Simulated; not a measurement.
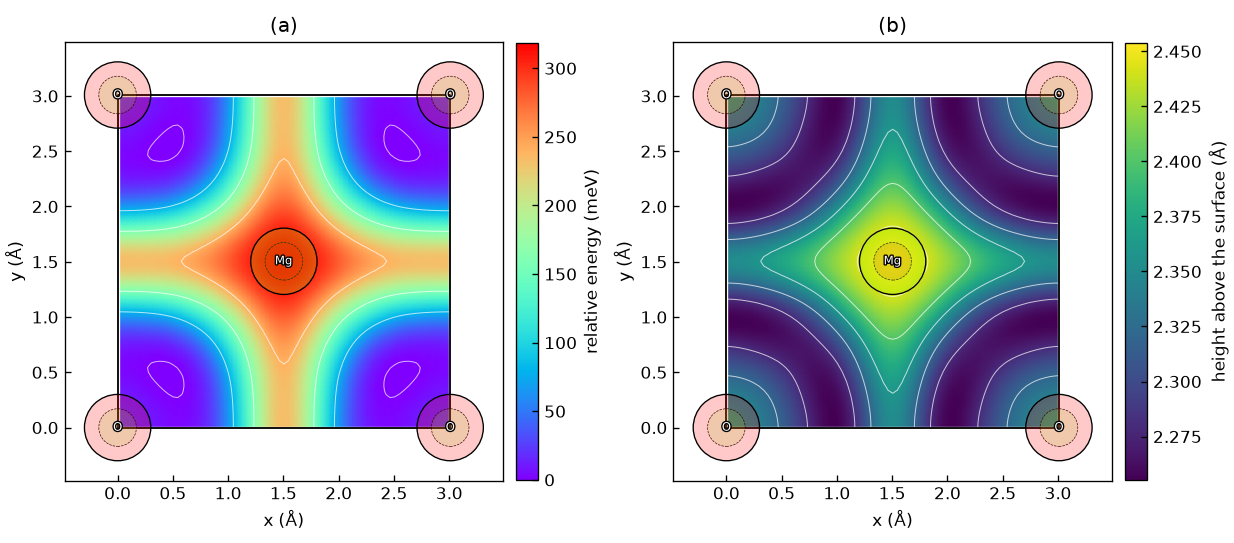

Cl on a MgO(100) slab cut from the Fm-3m phase, its upper half relaxed before the scan (24 atoms of substrate and one adsorbate in a 2 × 2 cell). Cl is moved over the surface cell; relaxed at each place: the height of the adsorbate's atoms; substrate rigid; the origin of the map has the adsorbate above O21. Places are given modulo a cell vector. The map is drawn in real space over the plane of the surface. The grid has 8 × 8 points; 15 points were computed and 49 follow by symmetry. Places are given in fractions of the 1 × 1 surface cell. Energies are in meV, from the lowest grid point. Theory: DFT PBE, scalar-relativistic, plane waves, PAW. Settings: cutoff 420 eV, k-mesh 5×5×1, gaussian smearing 0.05 eV, spin-polarised.

Panel (a) is the energy and panel (b) the computed height above the surface on the same grid.

The picture shows a smooth colour map with a few white contour lines, labelled circles for the atoms of the top layer and small ones for the second layer, the outline of one cell of the plane. Between grid points the surface is interpolated.

Q: How does the height above the surface vary over the map, and what is it at the lowest grid point?

A: It runs from 2.27 Å at (1/8, 2/8) of the cell vectors [nearest 1 O at 2.42 Å] to 2.45 Å at the top site over a surface Mg atom, (4/8, 4/8) of the cell vectors. At the lowest grid point, (1/8, 1/8) of the cell vectors [nearest 1 O at 2.37 Å], it is 2.31 Å.

PAW datasets: the set soft_1.

Timing: the run behind this (25 atoms in its input) took 73 min on 8 threads of Arm Neoverse N1. Command: `dft run input.yaml --threads 8 --pin off --max-ram 22528MiB --backend cpu --events-out ev --progress --plain --runs-dir out`. The host was shared with other jobs. The program was a development build.
